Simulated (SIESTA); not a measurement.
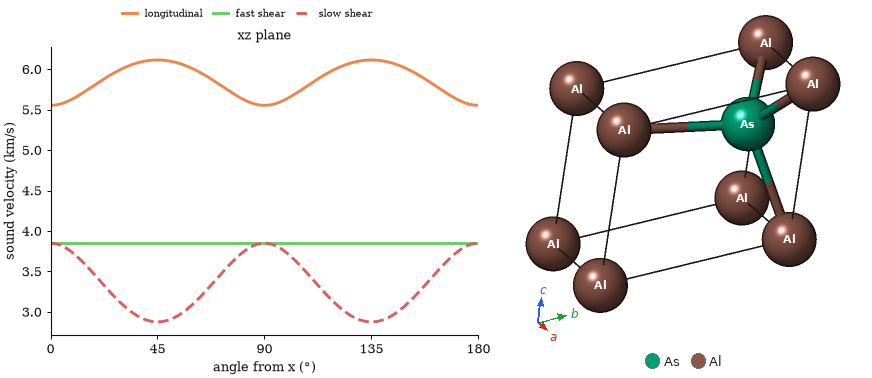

The figure shows the sound velocities against the direction of travel in the xz plane, from the elastic constants and the density for AlAs, space group F-43m (No. 216). The cell is drawn beside the plot.

Starting cell:
```yaml
crystal:
  lattice:
    - [0.00053, 2.85479, 2.85479]
    - [2.85479, 0.00053, 2.85479]
    - [2.85479, 2.85479, 0.00053]
  atoms:
    - { symbol: As, position: [0.75001, 0.75001, 0.75001] }
    - { symbol: Al, position: [0.99998, 0.99998, 0.99998] }
```

How it was computed, with SIESTA 5.4.2: DFT in numerical atomic orbitals with pseudopotentials, no spin polarisation; elastic constants in Voigt order on the axes of the given cell. Level: PBEsol.

k mesh 6×6×6; occupations Fermi–Dirac; smearing width 0.05 eV; potentials PseudoDojo 0.4 standard NC; program settings basis DZP, mesh cutoff 500 Ry.

Question: How fast does sound travel along the Cartesian axes?

Answer: Along x the longitudinal wave runs at 5.55 km/s and the transverse ones at 3.85 and 3.85 km/s, the same along y and z; along x + y they run at 6.11, 3.85 and 2.88 km/s (density 3.64 g/cm³).

The PBEsol elastic-constant run behind this (2 atoms in its input) took 13 min of wall time on one thread of Arm Neoverse V1. The host was shared with other jobs, which can slow a run.
